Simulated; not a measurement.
Pt: single-point calculation

System: Pt (P6₃/mmc, 2 atoms in the cell).
Method: DFT, LDA, plane waves, PAW, no spin polarisation.

The structure derives from a Materials Project entry. Some settings of this run were made unusual or wrong on purpose. Figures and captions count atoms from 1; the log counts them from 0 in places.

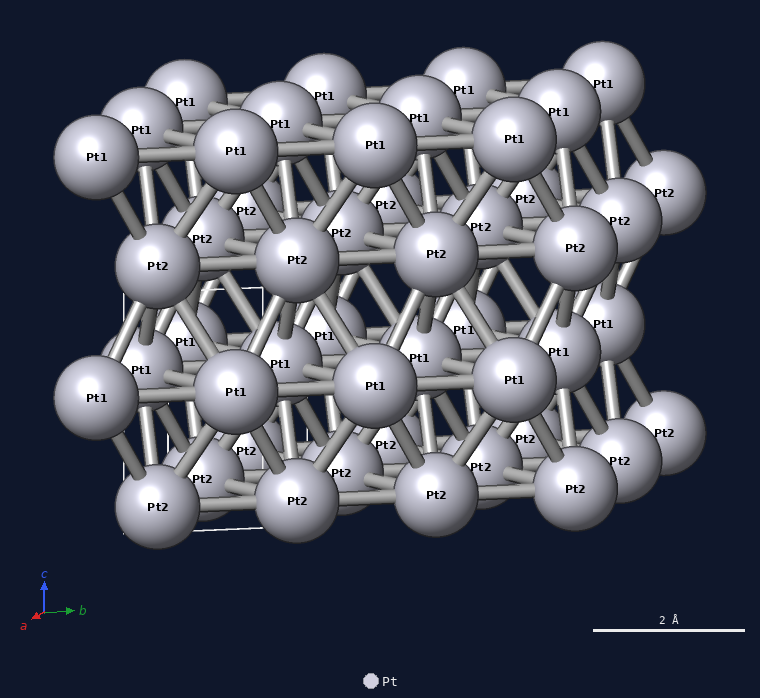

**Figure 1.** The structure as given in the input (ball-and-stick view of the cell of the calculation, repeated 3 × 4 × 2, seen slightly off an axis; atoms are numbered from 1 in the order of the input). Near neighbours in the crystal (not all of them lie inside the picture): Pt has 12 Pt at 1.90 to 1.97 Å.

The input:
```yaml
crystal:
  lattice:
    - [1.89557074, 0.0, 0.0]
    - [-0.94778537, 1.64161242, 0.0]
    - [0.0, 0.0, 3.27471379]
  atoms:
    - { symbol: Pt, position: [0.6666666667, 0.3333333333, 0.75] }
    - { symbol: Pt, position: [0.3333333333, 0.6666666667, 0.25] }
basis:
  ecutwfc: 420
kpoints:
  mp_grid: { grid: [18, 18, 10] }
hamiltonian:
  xc: lda
scf:
  occupations: { method: gaussian, width: 0.1 }
  max_iter: 60
output:
  forces: true
  eigenvalues: true
  stress: true
```

Launched with:
```bash
dft run input.yaml --threads 1 --pin off --max-ram 3072MiB --backend cpu --events-out ev --progress --plain --runs-dir out
```

The program's output:
```
Engine: dft, x86_64-unknown-linux-gnu
Pseudopotentials: kind: paw
Pseudopotential: Pt, paw, valence charge 18, recommended cutoff 420 eV (normal), Pt.paw
Functional definition: SPW92
  exchange = slater_x
  correlation = pw_c
Crystal: 2 atoms, lattice volume = 10.190 Å³
Basis set: ecut = 420 eV, 209 PW (Γ)
Bands: 22, of which v1, the nominal top of the filled ones, is band 18 counted from 1 (17 counted from 0)
Symmetry: 24 space group operations
Space group: P63/mmc (ITA 194), of the structure as read, at distance tolerance 2.2e-5 Å
k-points: 222 of 3240
Non-local potential: Pt, projectors of the file, l = 0: 3, l = 1: 2, l = 2: 2, l = 3: 1
PAW form: soft (Blöchl's): semilocal exchange-correlation on the pseudo side does not see the compensation charge
PAW frozen core: Pt, regenerated for the run's functional, and the local potential with it (the file was generated under x = pbe(κ = 0.804, μ = 0.2195149727645171), c = pbe(β = 0.06672455060314922))
PAW one-centre angular grid: Pt, 590 points (default); XC on 64 Gauss nodes
Initial density: superposition of atomic densities (neutral atoms: chi_scale 0, normalization atom), corrected by the library's trained network
Initial wavefunctions: pseudopotential atomic-orbital guess
Functional: x = slater, c = lda
SCF iter   1: F=—  HF=-37552.478880 eV  |F-HF|=—  |Δ(HF+E_count)|=         —  Δρ=2.00e1  dr2=1.68e4  ethr=1.77e-3  ⟨swp⟩=21.1  Hψ=71552  notcnv=0
preconditioner: auto → none  [insulator: Δε(μ)=86.014 eV  Ē_g=136.821 eV  σ=0.100 eV  W_gap=1.00  n_scr=2 (ndim 8)  ℏωp=52.0 eV  f_vac=0.318  D(μ)=0.00/eV (n_scr^D=0)  ε∞_Penn≈1.1]
SCF iter   2: F=—  HF=-26039.737772 eV  |F-HF|=—  |Δ(HF+E_count)|=    1.15e4  Δρ=9.22e0  dr2=3.46e3  ethr=1.77e-3  ⟨swp⟩=19.1  Hψ=45904  notcnv=0  defer=475
SCF iter   3: F=—  HF=-24637.945043 eV  |F-HF|=—  |Δ(HF+E_count)|=    1.40e3  Δρ=3.15e0  dr2=5.19e2  ethr=1.77e-3  ⟨swp⟩=5.0  Hψ=70875  notcnv=0  defer=30
automatic band count: the SCF goes on with 26 bands, as 22 were too few: the levels above may hold too much charge
SCF iter   4: F=—  HF=-24414.139445 eV  |F-HF|=—  |Δ(HF+E_count)|=    2.24e2  Δρ=8.98e-1  dr2=4.01e1  ethr=1.77e-3  ⟨swp⟩=5.1  Hψ=23014  notcnv=0  defer=557
SCF iter   5: F=—  HF=-24393.714374 eV  |F-HF|=—  |Δ(HF+E_count)|=    2.04e1  Δρ=5.58e-2  dr2=1.44e-1  ethr=1.77e-3  ⟨swp⟩=4.9  Hψ=18947  notcnv=0  defer=602
SCF iter   6: F=—  HF=-24393.671761 eV  |F-HF|=—  |Δ(HF+E_count)|=   4.26e-2  Δρ=3.59e-2  dr2=6.65e-2  ethr=4.01e-4  ⟨swp⟩=3.1  Hψ=10639  notcnv=0  defer=612
SCF iter   7: F=—  HF=-24393.638505 eV  |F-HF|=—  |Δ(HF+E_count)|=   3.33e-2  Δρ=6.64e-3  dr2=2.34e-3  ethr=1.85e-4  ⟨swp⟩=2.7  Hψ=9912  notcnv=0  defer=609
SCF iter   8: F=—  HF=-24393.637412 eV  |F-HF|=—  |Δ(HF+E_count)|=   1.09e-3  Δρ=8.29e-4  dr2=3.59e-5  ethr=6.51e-6  ⟨swp⟩=2.3  Hψ=8659  notcnv=0  defer=609
SCF iter   9: F=—  HF=-24393.637391 eV  |F-HF|=—  |Δ(HF+E_count)|=   2.07e-5  Δρ=1.59e-4  dr2=1.37e-6  ethr=9.97e-8  ⟨swp⟩=2.4  Hψ=9131  notcnv=0  defer=609
SCF iter  10: F=-24393.637390 eV  HF=-24393.637390 eV  |F-HF|=9.24e-10  |Δ(HF+E_count)|=   6.65e-7  Δρ=5.98e-6  dr2=1.44e-9  ethr=2.78e-10  ⟨swp⟩=13.5  Hψ=37442  notcnv=0
SCF 1 converged in 10 iterations: F = -24393.637390 eV  dr2 = 1.44e-9
  greatest PAW one-centre occupation: 1.102 electrons in one spin orbital (limit 2), on the Pt atom at site 1 (counted from 0), in its partial waves of l = 1
```

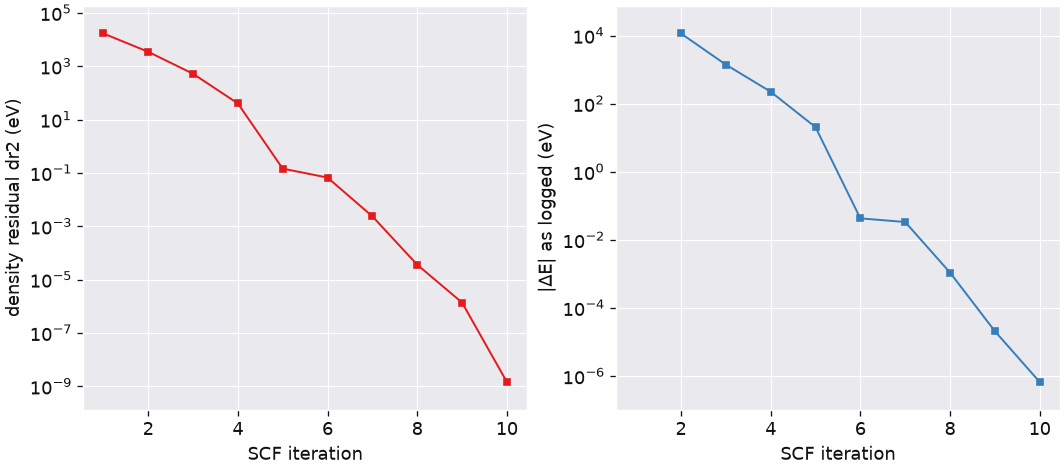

**Figure 2.** Convergence of the self-consistent field: density residual dr2 and size of the energy change against the SCF iteration. The residual falls at every step.

```
SCF converged after 10 iterations
Free energy (F): -24393.637390 eV
Harris-Foulkes:  -24393.637390 eV  (|F-HF|=9.24e-10)
Internal energy: -24393.634390 eV  (E = F + TS)
E sigma→0 (E₀):  -24393.635890 eV
Entropy (-TS):   -0.003000 eV (-1.500 meV/atom)
Fermi energy:    81.963661 eV
--- Per-component energies (eV) ---
  E_band       = 1438.884654
  E_kinetic    = 1560.764327
  E_local      = -5.138361  (includes V_loc(G=0)·N_el)
  E_nonlocal   = 515.969446
  E_hartree    = 363.673420
  E_xc         = -579.626774
  E_vxc        = -681.477191  (∫ρ·V_xc dr)
  E_paw        = -18423.010258  (= ΣΔE_a)
  E_vpaw       = -678.579542  (= ΣTr[D̂ρ^β])
  E_aug_tail   = 0.000344  (compensation charges beyond the density's cutoff)
  E_ewald      = -7827.194274
  E_core_change = 0.927739  (= ΣΔE_core)
  E_smearing   = -0.003000  (= −TS)
  E_closure    = -0.000000  (closes the sum)
  Σ components = -24393.637390   (vs F -24393.637390, Δ=0.00e0)
--- Forces (eV/Å), atoms counted from 1 ---
  atom   1  Pt    -0.00000000    -0.00000000    -0.00000000
  atom   2  Pt     0.00000000     0.00000000     0.00000000
  max |Σ_I F_I| component: 0.00e0 eV/Å
--- Stress (GPa, compression-positive) ---
     4375.197056       0.000000      -0.000000
        0.000000    4375.197056       0.000000
       -0.000000       0.000000    3955.679933
  P = ⅓ Tr σ = 4235.3580 GPa (42353.580 kbar)
--- Band table (eV; the first three rows and the last of 222) ---
  k-point 0: bands = ["-29.3188", "-26.7544", "10.7841", "22.9063", "22.9063", "23.1956", "24.2416", "24.2416", "54.8244", "57.8379", "60.8995", "63.1066", "63.1066", "65.4189", "65.4189", "70.6275", "70.6275", "79.0329", "79.0329", "80.4703", "85.3025", "87.7499", "89.1883", "105.7571", "105.7571", "107.4787"]
  k-point 1: bands = ["-29.2634", "-26.8261", "11.0337", "22.7887", "22.9377", "22.9377", "24.2077", "24.2077", "54.9388", "58.3506", "60.7734", "63.0246", "63.0246", "65.2442", "65.2442", "71.0287", "71.0287", "79.1507", "79.1507", "79.6743", "84.6399", "89.0985", "89.4605", "103.8900", "104.3444", "104.3444"]
  k-point 2: bands = ["-29.1010", "-27.0314", "11.7658", "21.6609", "23.0294", "23.0294", "24.1097", "24.1097", "55.2763", "59.3808", "60.8364", "62.8627", "62.8627", "64.7855", "64.7855", "72.1233", "72.1233", "77.6871", "79.3505", "79.3505", "83.9887", "89.5506", "91.7630", "101.8479", "102.0955", "102.0955"]
  k-point 221: bands = ["-25.1742", "-25.1742", "12.8480", "12.8480", "14.4922", "14.4922", "21.0214", "21.0214", "56.1589", "56.1589", "59.9233", "59.9233", "68.4207", "68.4207", "69.3523", "69.3523", "79.6656", "79.6656", "98.3814", "98.3814", "99.9170", "99.9170", "104.9253", "104.9253", "114.6621", "114.6621"]
```

Outcome:

| quantity | value |
| --- | --- |
| outcome | converged |
| space group (tolerance 0.01 Å) | P6₃/mmc (194) |
| electrons treated | 36 |
| free energy | −24393.6374 eV |
| Fermi energy | 81.964 eV |
| gap on the k-point mesh | none (metallic) |
| pressure | 4235.36 GPa |
| largest force (length of the vector) | under 0.001 eV/Å |
| hardware | 1 thread of AMD EPYC (Zen 3), 32 GiB of memory available, shared host |
| wall time | 12 s |
| peak memory | 0.38 GiB |

What went wrong:

A setting was made wrong on purpose: a lattice far too small (`crystal.lattice`). The atoms are squeezed together and the pressure is enormous. The program still converged; that alone doesn't make its numbers results for the intended system.
